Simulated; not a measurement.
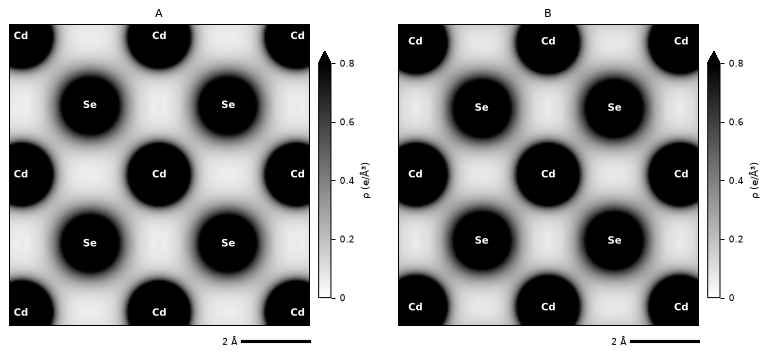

CdSe. The valence charge density (pseudo) of two cells that differ in size, on the (101) plane of each (indices in the axes of the calculation cell), at one length scale and on one colour scale: A has 25.0 Å³ an atom and B 22.2.

Computed with DFT PBE, scalar-relativistic, plane waves, PAW.

In a PAW calculation such maps are meaningful between the atoms, not at the nuclei.

What does the compression do to the bonding and the properties?

From the larger cell to the smaller, the shortest Cd–Se contact goes from 2.92 to 2.81 Å, and the density at its midpoint from 0.22 to 0.27 e/Å³; the pressure goes from −3.0 to 4.3 GPa.

Run times: of two timed runs behind this (PBE single point), the shorter took 4.4 s of wall time and the longer 5.1 s, on one thread of Arm Neoverse V1. Shared hosts; development build.
